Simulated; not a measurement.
System: ZnGeO₃.

Space group R3c. The cell comes from a database of computed structures, not from a measurement.

The calculation's input:

```
crystal:
  lattice:
    - [-2.5468670643, 4.4113031555, 0.0]
    - [-5.0937341286, 0.0, 0.0]
    - [-2.5468670643, 1.4704343852, 4.4209788588]
  atoms:
    - { symbol: Zn, position: [0.72247, 0.72247, 0.83259] }
    - { symbol: Zn, position: [0.22247, 0.22247, 0.33259] }
    - { symbol: Ge, position: [0.498878, 0.498878, 0.503366] }
    - { symbol: Ge, position: [0.998878, 0.998878, 0.003366] }
    - { symbol: O, position: [0.635124, 0.272686, 0.218749] }
    - { symbol: O, position: [0.272686, 0.873441, 0.218749] }
    - { symbol: O, position: [0.873441, 0.635124, 0.218749] }
    - { symbol: O, position: [0.772686, 0.135124, 0.718749] }
    - { symbol: O, position: [0.135124, 0.373441, 0.718749] }
    - { symbol: O, position: [0.373441, 0.772686, 0.718749] }
basis:
  ecutwfc: 420
  fft_grid_basis: typed
kpoints:
  mp_grid: { grid: [6, 6, 6] }
hamiltonian:
  xc: pbe
  pseudopotentials: { kind: paw }
scf:
  occupations: { method: gaussian, width: 0.05 }
output:
  forces: true
  stress: true
  eigenvalues: true
  bader: true
  write_density: true
  volumetric_format: npy
  elf: true
```

Launched as:

```sh
dft run input.yaml --threads 2 --pin off --max-ram 4096MiB --backend cpu --events-out ev --progress --plain --runs-dir out
```

The picture shows the conventional cell (a = 5.09 Å, b = 5.09 Å, c = 13.26 Å, α = 90.00°, β = 90.00°, γ = 120.00°).

The calculation used DFT PBE, scalar-relativistic, plane waves, PAW.

How does the converged density differ from a superposition of free atoms?

Answer. Ge–O (1.90 Å): Δρ is +0.09 e/Å³ at the midpoint (close to a masked core, so read it with care). O–Zn (2.00 Å): Δρ is +0.04 e/Å³ at the midpoint (close to a masked core, so read it with care). Ge–Zn (2.97 Å): Δρ is −0.05 e/Å³ at the midpoint. Over the whole cell, outside the masked cores, the largest gain, 0.22 e/Å³, lies 0.7 Å from an oxygen nucleus and 1.2 Å from a germanium one, and the largest loss lies at the edge of the masked core of Ge. In all about 0.28 e an atom is rearranged against the free atoms. Bader charges: Zn +1.31, Ge +2.38 and O −1.23 e.

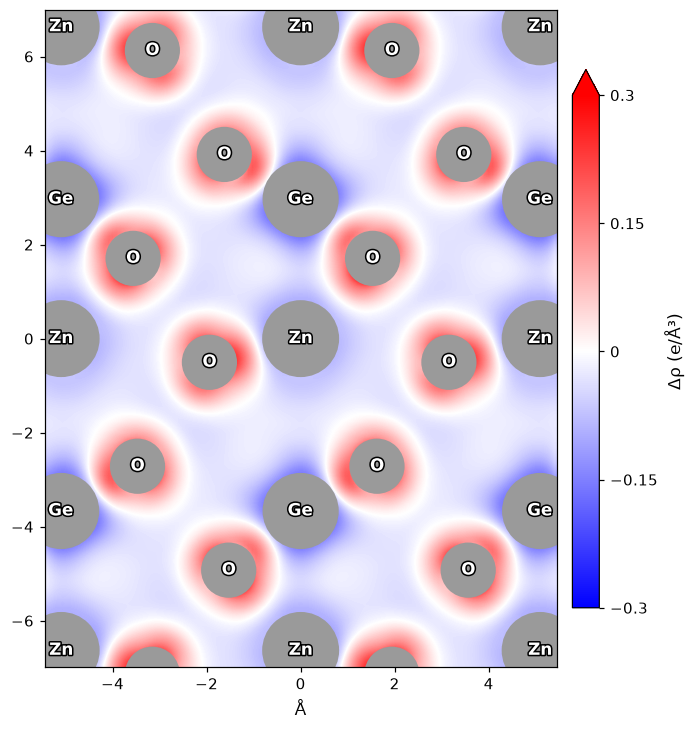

Computed deformation density: a map on the (010) plane of the conventional cell, with grey discs over the atomic cores.

Cores are masked to 0.8 Å (Zn), 0.8 Å (Ge) and 0.6 Å (O).

In a PAW calculation such maps are meaningful between the atoms, not at the nuclei.

The run behind this (10 atoms in its input) took 84 s of wall time on 2 threads of Arm Neoverse N1, with a peak memory of 0.44 GiB. The host was shared, so the time is rough. The program was a development build.
